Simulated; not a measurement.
Input

```
crystal:
  lattice:
    - [0.0, -4.0881756828, 0.0]
    - [-4.0881756828, 0.0, 0.0]
    - [0.0, 0.0, -8.5216446897]
  atoms:
    - { symbol: Li, position: [0.0, 0.0, 0.5] }
    - { symbol: Li, position: [0.5, 0.5, 1.0] }
    - { symbol: Li, position: [0.5, 0.0, 0.25] }
    - { symbol: Li, position: [0.0, 0.5, 0.75] }
    - { symbol: Li, position: [0.0, 0.5, 0.25] }
    - { symbol: Li, position: [0.5, 0.0, 0.75] }
    - { symbol: Ta, position: [0.0, 0.0, 0.0] }
    - { symbol: Ta, position: [0.5, 0.5, 0.5] }
    - { symbol: O, position: [0.0, 0.5, 0.0] }
    - { symbol: O, position: [0.5, 0.0, 0.5] }
    - { symbol: O, position: [0.5, 0.5, 0.7249816815] }
    - { symbol: O, position: [1.0, 1.0, 0.2249816815] }
    - { symbol: O, position: [0.5, 0.0, 0.0] }
    - { symbol: O, position: [0.0, 0.5, 0.5] }
    - { symbol: O, position: [0.5, 0.5, 0.2750183185] }
    - { symbol: O, position: [1.0, 1.0, 0.7750183185] }
basis:
  ecutwfc: 500
kpoints:
  mp_grid: { grid: [6, 6, 4] }
hamiltonian:
  xc: r2scan
scf:
  occupations: { method: gaussian, width: 0.05 }
output:
  forces: true
  stress: true
  eigenvalues: true
  write_density: true
  write_potential: true
  elf: true
  volumetric_format: npy
```

Launched as:

```sh
dft run input.yaml --threads 2 --pin off --max-ram 5120MiB --backend cpu --events-out ev --progress --plain --runs-dir out
```

Below, planes, directions and counts refer to the conventional cell (a = 4.09 Å, b = 4.09 Å, c = 8.52 Å, α = 90.00°, β = 90.00°, γ = 90.00°).

Space group I4/mmm; a cell that goes back to a database of computed crystals (as listed there, or changed since), not necessarily the ambient phase.

The calculation used DFT r2SCAN, scalar-relativistic, plane waves, PAW.

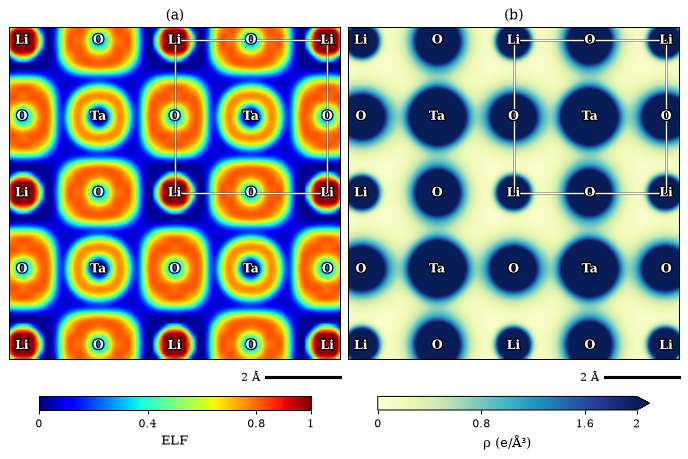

Li₃TaO₄. (a) ELF; (b) valence electron density on the (001) plane of the conventional cell.

Q: What do the fields say about this system?

A: The plane passes through Li, Ta and O nuclei. Li–O (2.04 Å): ρ at the midpoint is about 0.31 e/Å³; the ELF peaks at about 0.80 in the valence shell of O, 0.8 Å from its nucleus, and falls to about 0 next to Li; a closed-shell, largely ionic contact. Ta–O (2.04 Å): ρ at the midpoint is about 0.75 e/Å³; the ELF peaks at about 0.80 in the valence shell of O, 0.6 Å from its nucleus, and drops to about 0.20 between the two atoms; no localised pair shows between them. Between the atoms the lowest density in this plane is 0.1 e/Å³. The features right at Li and Ta lie inside the PAW spheres, where the map follows smoothed inner orbitals and isn't to be read closely.

Q: Metal or insulator at this level of theory?

A: It is gapped, with a Kohn–Sham gap of 2.1 eV on the k-point mesh (the band edges may lie off the mesh, which would make the gap smaller).

Time and hardware: the r2SCAN single point behind this (16 atoms in its input) took 13 s of wall time on 2 threads of Intel Xeon 6975P-C (Granite Rapids), with a peak memory of 0.83 GiB. The host was shared with other jobs. The program was a development build.
